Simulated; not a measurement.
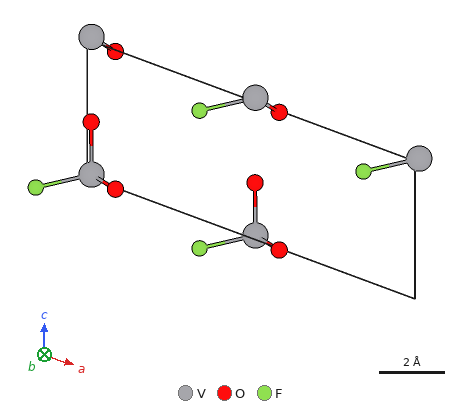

Starting structure of a crystal of VO$_{2}$F (set up in Cm) (coarse preliminary run). The picture is a ball-and-stick view of the conventional cell (2 times the calculation's cell), seen along the b axis. Lengths and directions refer to the drawn axes.

Level of theory: DFT r2SCAN, scalar-relativistic, plane waves, PAW.

Input file:
```yaml
crystal:
  lattice:
    - [5.383408, -1.594244, 0.0]
    - [5.383408, 1.594244, 0.0]
    - [-1.476561, 0.0, 3.975826]
  atoms:
    - { symbol: V, position: [0.986999, 0.986999, 0.969339] }
    - { symbol: O, position: [0.988117, 0.988117, 0.588027] }
    - { symbol: O, position: [0.414284, 0.414284, 0.01105] }
    - { symbol: F, position: [0.157337, 0.157337, 0.213775] }
basis:
  ecutwfc: 500
kpoints:
  mp_grid: { grid: [6, 6, 6] }
hamiltonian:
  xc: r2scan
scf:
  occupations: { method: gaussian, width: 0.1 }
output:
  forces: true
  stress: true
  eigenvalues: true
relax:
  adjacent_minimum: "off"
  f_tol: 0.05
  max_steps: 70
  cell: { stress_tol: 0.5 }
```

Run as
```bash
dft run input.yaml --threads 2 --pin off --max-ram 5120MiB --backend cpu --events-out ev --progress --plain --runs-dir out
```

What does the optimiser find from here?

Answer. Over 8 accepted moves (9 points after the start) the energy falls by 29.1 meV per atom. The largest force component goes from 1.8 to 0.035 eV/Å. Pressure: −7.15 GPa at the start and 0.02 GPa at the end. The SCF was repeated once at an unchanged geometry on a basis and grid sized afresh for the cell, which shifted the energy by 1.4 meV per atom at most. The largest move relative to the cell is that of F4, 0.15 Å roughly along [−1 0 −3]. Largest moves by element: F 0.15 Å, O 0.12 Å, V 0.05 Å. Cell: a 10.767 → 10.213 Å (−5.1 %), b 3.188 → 3.121 Å (−2.1 %), c 4.241 → 4.274 Å (+0.8 %), β 110.4° → 116.3°. Volume −10.5 %. Among the contacts that change: V1–O2 1.621 → 1.578 Å, V1–O3 1.812 → 1.777 Å, V1–F4 1.765 → 1.731 Å. The space group stays Cm (No. 8). Cost: 120 s on 2 threads of Arm Neoverse V2, with other jobs on the host, peak memory 0.73 GiB.

History of the run:

```
step  E − E(0), meV/atom  largest force component, eV/Å  pressure, GPa  volume, Å³/atom                      note
   0                0.00                         1.8253          -7.15           17.061                          
   1              -21.54                         0.8046          -2.99           16.504                          
   2              -26.03                         0.1530           0.81           15.958                          
   3              -27.36                         0.0661           0.31           15.911                          
   4              -28.66                         0.0847           0.03           15.658                          
   5              -29.46                         0.2240           0.25           15.140                          
   6              -30.00                         0.0985          -0.11           15.372                          
   7              -30.22                         0.0631          -0.06           15.295                          
   8              -30.40                         0.0363          -0.01           15.268                          
   9              -29.05                         0.0352           0.02           15.268  same geometry, new basis
```

After the run, drawn alike:

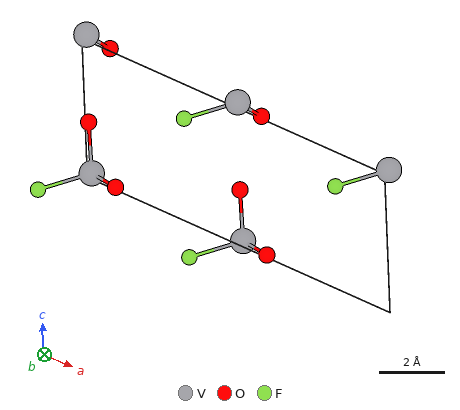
